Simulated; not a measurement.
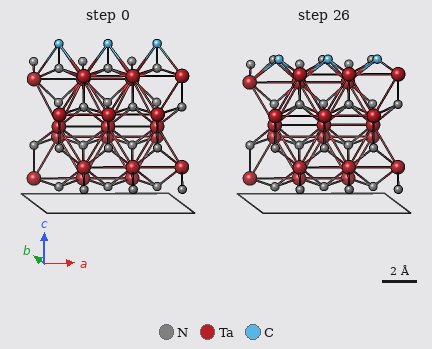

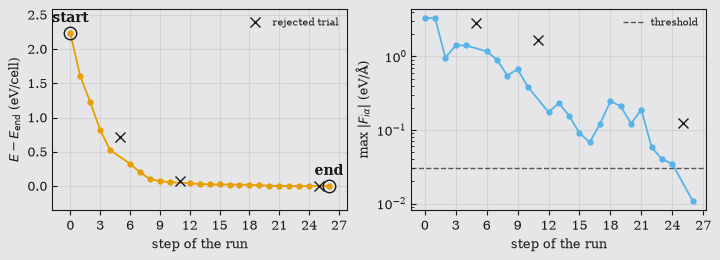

First and last geometry of a constrained relaxation of a slab of composition Ta$_{7}$CN$_{8}$ (cut from the P6_3/mmc phase), with the history of the run. A ball-and-stick model of the 3 × 1 repeat of the cell, outlined in the plane, without the vacuum (origin shifted), seen slightly off an axis.

Case: C put at a top N site. The slab is the (1 0 1) face of TaN with C on it. 7 atoms are held fixed.

All numbers below come from DFT r2SCAN, scalar-relativistic, plane waves, PAW.

Input
```yaml
crystal:
  lattice:
    - [2.9016586662, 0.0, 0.0]
    - [-1.4508293331, 6.4050584019, 0.0]
    - [0.0, 0.0, 26.3195413385]
  atoms:
    - { symbol: "N", position: [0.157067602, 0.314135204, 0.3229539562] }
    - { symbol: Ta, position: [0.7884811224, 0.5769622448, 0.3302724541] }
    - { symbol: "N", position: [0.4198946427, 0.8397892855, 0.3375909521] }
    - { symbol: Ta, position: [0.5769622447, 0.1539244895, 0.3741834417] }
    - { symbol: "N", position: [0.7340298468, 0.4680596935, 0.4107759314] }
    - { symbol: Ta, position: [0.3654433671, 0.7308867343, 0.4180944293] }
    - { symbol: "N", position: [0.9968568875, 0.993713775, 0.4254129273] }
    - { symbol: Ta, position: [0.1530563564, 0.3059272159, 0.4604908544] }
    - { symbol: "N", position: [0.3067625515, 0.6130445302, 0.501818803] }
    - { symbol: Ta, position: [0.9445659885, 0.8892228714, 0.5064248189] }
    - { symbol: "N", position: [0.5780529231, 0.156039491, 0.5115566447] }
    - { symbol: Ta, position: [0.7477721333, 0.4951352718, 0.5606124554] }
    - { symbol: "N", position: [0.899438564, 0.7991237771, 0.5871481545] }
    - { symbol: Ta, position: [0.525672443, 0.050738463, 0.5869366797] }
    - { symbol: "N", position: [0.1530601942, 0.3057388756, 0.5935184365] }
    - { symbol: C, position: [0.1530601942, 0.3057388756, 0.6497504194] }
basis:
  ecutwfc: 500
kpoints:
  mp_grid: { grid: [10, 5, 1] }
hamiltonian:
  xc: r2scan
scf:
  occupations: { method: gaussian, width: 0.1 }
output:
  forces: true
  eigenvalues: true
  write_density: true
  write_potential: true
  elf: true
  volumetric_format: npy
relax:
  adjacent_minimum: "off"
  f_tol: 0.03
  max_steps: 70
  constraints: [{ sites: [0, 1, 2, 3, 4, 5, 6] }]
efield:
  axis: 3
  dipole_correction: true
  ramp_width: 0.04
```

Run as
```bash
dft run input.yaml --threads 4 --pin off --max-ram 10240MiB --backend cpu --events-out ev --progress --plain --runs-dir out
```

Did the run converge, and what did it change?

It converged. The energy falls by 2.231 eV per cell of the calculation in 23 accepted moves (26 points after the start). The largest force component left free by the constraints goes from 3.3 to 0.011 eV/Å. The line search rejected the trial steps at points 5, 11, 25 of the run, counted from 0. The atom that moves furthest is C16 (1.00 Å at 32° to the normal (−c side)). Largest moves by element: C 1.00 Å, N 0.84 Å, Ta 0.34 Å. The lattice vectors keep their values. Among the contacts that change: Ta14–N15 2.192 → 3.115 Å, Ta14–N15 (another image) 2.191 → 3.046 Å, Ta14–C16 2.740 → 2.014 Å, Ta12–C16 3.013 → 2.597 Å. Near contacts open, among them: Ta14–N15 (2.19 → 3.05 Å), Ta14–N15 (2.19 → 3.11 Å). Bond angles that change, for instance: Ta12–C16–Ta14 91.4° → 125.4°, Ta12–C16–Ta14 91.4° → 122.9°, Ta12–C16–Ta14 61.0° → 87.9°. Cost: 15 min on 4 threads of Intel(R) Xeon(R) 6975P-C (Granite Rapids), with other jobs on the host, peak memory 3.1 GiB.

Limits of the set-up: the cell has an odd number of electrons but was run without spin polarisation; the periodic images lie only 2.9 Å apart, so the values are limited by the cell's size.
